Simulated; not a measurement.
Here is a crystal structure:

```yaml
crystal:
  lattice:
    - [2.46653, 0.00000, 0.00000]
    - [-1.23327, 2.13608, 0.00000]
    - [0.00000, 0.00000, 8.46545]
  atoms:
    - { symbol: C, position: [0.00000, 0.00000, 0.25000] }
    - { symbol: C, position: [0.00000, 0.00000, 0.75000] }
    - { symbol: C, position: [0.33333, 0.66667, 0.25000] }
    - { symbol: C, position: [0.66667, 0.33333, 0.75000] }
```

Question: Work out the structure from the coordinates.

Answer: The element is carbon. The symmetry is that of P6_3/mmc (No. 194), on a primitive hexagonal lattice. Type of structure: graphite type. The cell holds four atoms. The coordination shell of C holds three C in a trigonal planar arrangement at 1.42 Å. The contacts within bonding distance build C layers parallel to (001).

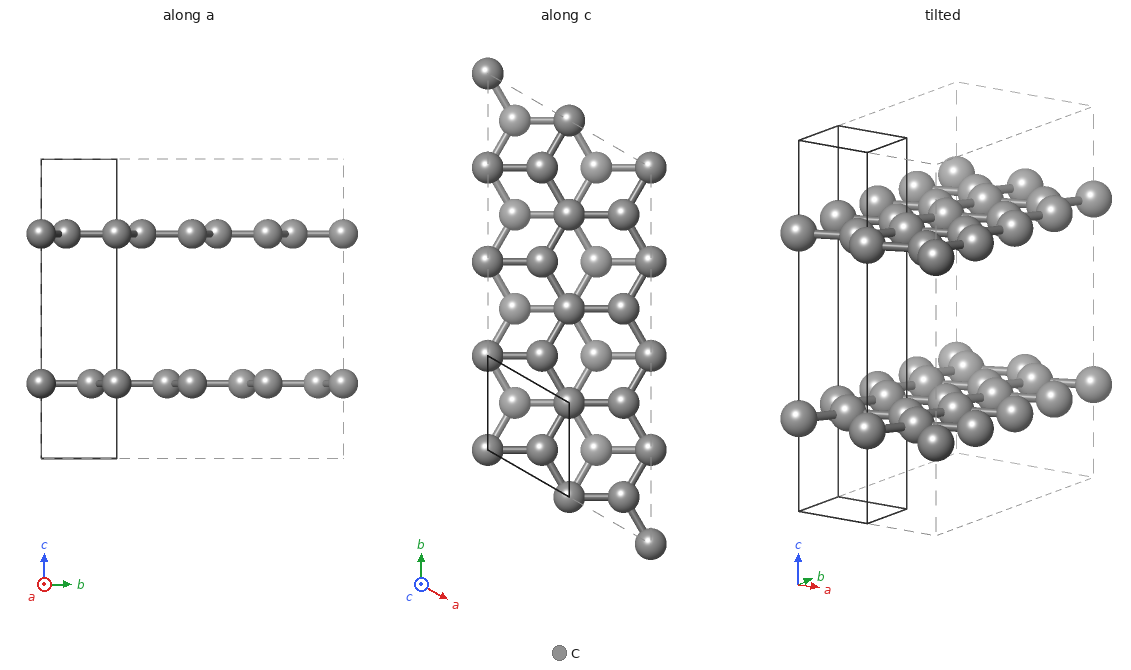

A ball-and-stick rendering, viewed along the a axis, along the c axis and slightly off an axis. A 2×4×1 array of cells is drawn; the conventional unit cell has the solid edges. Colours: carbon grey.

The structure was taken from a structure listed in the Materials Project. It was relaxed with the program, DFT PBE, scalar-relativistic, plane waves, PAW.

A run of the PBE cell relaxation behind this (4 atoms in its input) took 2.6 s of wall time on 4 threads of Arm Neoverse V1, with a peak memory of 0.38 GiB. The command was `dft run input.yaml --threads 4 --pin off --max-ram 8192MiB --backend cpu --events-out ev --progress --plain --runs-dir out`. The host was shared with other jobs. The program was a development build.
